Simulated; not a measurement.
System: Al₃Cu₂, space group P-3m1 (No. 164).

Starting cell:
```
CELL_PARAMETERS angstrom
4.05811 0.00000 0.00000
-2.02906 3.51443 0.00000
0.00000 0.00000 4.93523
ATOMIC_POSITIONS crystal
Al 0.00000 0.00000 0.00000
Al 0.33333 0.66667 0.35108
Al 0.66667 0.33333 0.64892
Cu 0.33333 0.66667 0.84202
Cu 0.66667 0.33333 0.15798
```

Computed with an electronic-structure code: elastic stress-strain coefficients at zero temperature from small strains of the given cell, Voigt order xx yy zz yz xz xy, Cartesian axes of the cell vectors; plane waves with PAW datasets, Γ-centred k mesh. Level: LDA, no spin polarisation.

```tsv
setting	value
wave cutoff	420 eV
k mesh	12×12×8
occupations	Fermi–Dirac
smearing width	0.15 eV
ions	relaxed
strain amplitude	0.005
```

What does the calculation give for the Young's modulus as a surface whose radius and colour give its value in each direction?

Over all directions E runs from 79 to 221 GPa, a ratio of 2.8, a strong anisotropy. E is 129 GPa along x, 129 GPa along y and 221 GPa along z, and 150 GPa along the body diagonal x + y + z. The Hill averages are K = 119 GPa and G = 53 GPa, Poisson's ratio 0.31; K/G = 2.25, above Pugh's empirical 1.75, a sign of ductile behaviour in a metal.

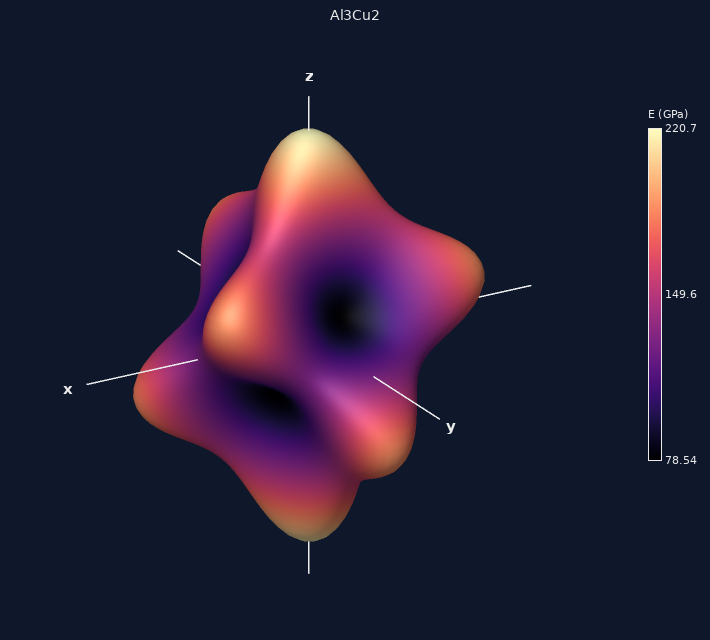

Limits of the calculation: metal sensitive to the k mesh.

Run time: a run of the LDA elastic-constant calculation behind this (5 atoms in its input) took 8.8 min of wall time on 2 threads of Arm Neoverse V1, with a peak memory of 0.81 GiB. Launch command: `dft run input.yaml --threads 2 --pin off --max-ram 7168MiB --backend cpu --events-out ev --progress --plain --runs-dir out`. The host was shared, and the program was a development build.
